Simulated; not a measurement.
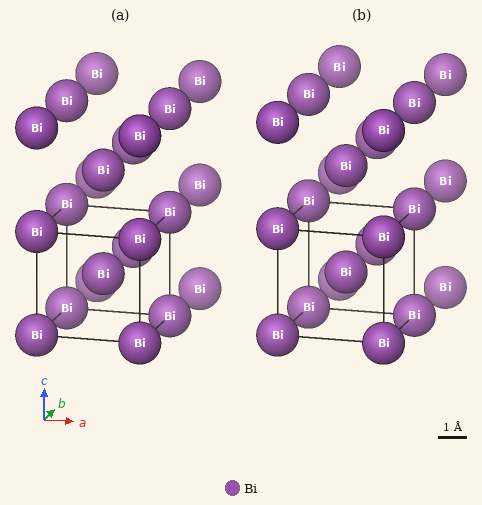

Left: a symmetric starting cell of Bi. Right: the same structure after one change, at the same scale. A spheres-only model of the conventional cell (2 times the calculation's cell), repeated 1 × 2 × 2 with one cell outlined, seen slightly off an axis. Lengths and directions refer to the drawn axes.

All numbers below come from DFT PBE, scalar-relativistic, plane waves, PAW. Set-up: plane-wave cutoff 420 eV; k-point mesh 16 × 16 × 16; occupations gaussian; smearing width 0.1 eV; no spin polarisation.

Question: Which change leads from the left to the right?

Answer: All lengths are scaled by +2.7 % (volume +8.3 %), the atoms keeping their fractional coordinates. No relaxation follows. The starting cell wasn't computed here and needn't be at equilibrium, so the pressure needn't be due to the change alone.

Question: What does the change do?

Answer: The pressure is −2.8 GPa (not all of it need come from the change, since the unchanged cell can be under pressure at this level too). All forces vanish by symmetry. Some distances before and after: Bi–Bi 3.432 → 3.525 Å. The space group stays Im-3m (No. 229).

The PBE single point behind this took 2.5 s on one thread (processor not recorded). The program was a development build.
